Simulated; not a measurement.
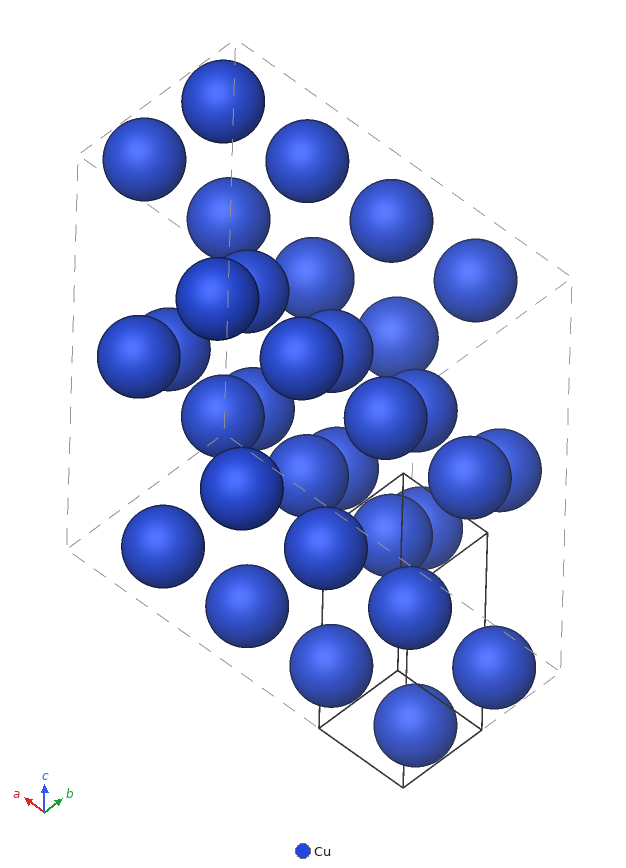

This spheres-only model is shown from a general direction. A block of 4×2×2 cells is shown, with one conventional unit cell in solid outline.

Cu, space group P-1 (No. 2), a = 2.46 Å, b = 2.46 Å, c = 3.99 Å, α = 87.42°, β = 87.42°, γ = 72.00°.

The numbers come from an electronic-structure code, DFT r2SCAN, scalar-relativistic, plane waves, PAW, using plane-wave cutoff 500 eV, k-points about 0.20 Å⁻¹ apart, Gaussian smearing of 0.15 eV, no spin polarisation.

**Classify it as metallic or gapped, with the value.**

No gap: in this calculation bands cross the Fermi level.

**What pressure does the calculation give for this cell?**

The computed pressure is 86.0 GPa (compressed: it would expand). The stress isn't hydrostatic: its largest component is 92.4 GPa in size.

Origin of the cell: a structure listed in the Materials Project. The cell was then strained or its atoms displaced on purpose. It was run through an electronic-structure code as a DFT input.

At this level of theory the cell isn't at rest (compressed, at 86 GPa and force components up to 12.5 eV/Å), so its distances can differ from those at equilibrium, the more so the softer the solid.

Time and hardware: the r2SCAN single point behind this (2 atoms in its input) took 45 s of wall time on 2 threads of Intel Xeon at 2.5 GHz (Skylake/Cascade Lake), with a peak memory of 0.71 GiB. The command was `dft run input.yaml --threads 2 --pin off --max-ram 5120MiB --backend cpu --events-out ev --progress --plain --runs-dir out`. The host was shared, and the program was a development build.
